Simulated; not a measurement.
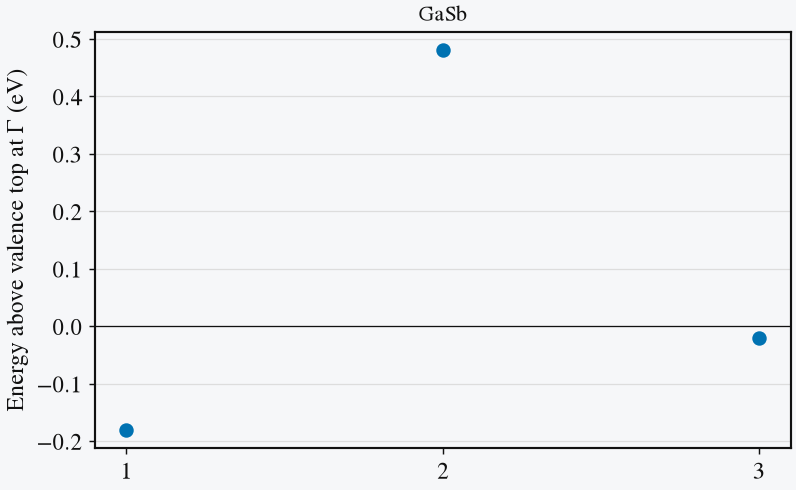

Lowest conduction level at Γ, counted from the valence-band top at Γ, by several methods on one cell of zincblende GaSb, space group F-43m (No. 216), 2 atoms in the primitive cell; cubic a = 6.118 Å. All runs are without spin-orbit coupling and carry no moments. A negative value at Γ means that the s-like level, then filled, lies under the p-like triplet: the bands are inverted and there is no gap.

> Which column is which method? They are LDA, r2SCAN and PBEsol.

1 is LDA; 2 is r2SCAN; 3 is PBEsol.

| method | program | Γ (eV) |
| --- | --- | --- |
| LDA | LAPW | −0.18 |
| PBEsol | LAPW | −0.02 |
| r2SCAN | LAPW | 0.48 |

> Which methods leave a gap at Γ?

r2SCAN (0.48 eV); under LDA and PBEsol the bands are inverted and the gap is closed.

Settings. LDA: all-electron LAPW, 12×12×12 k mesh, Fermi-Dirac smearing of 0.08 eV. PBEsol: all-electron LAPW, 12×12×12 k mesh, Fermi-Dirac smearing of 0.08 eV. r2SCAN: all-electron LAPW, 12×12×12 k mesh, Fermi-Dirac smearing of 0.08 eV.

Spin-orbit coupling is left out, which matters for Sb. LDA, GGA and most meta-GGA functionals understate gaps. Measured GaSb has a positive gap at its own volume; LDA and PBEsol close it.

Time and hardware: 3 timed runs behind this (inputs of 2 atoms) needed 49 to 63 s of wall time each, on one thread of Arm Neoverse V1. Launch command: `dft run input.yaml --threads 1 --pin off --max-ram 2048MiB --backend cpu --events-out ev --progress --plain --runs-dir out`. The hosts were shared, and the program was a development build.
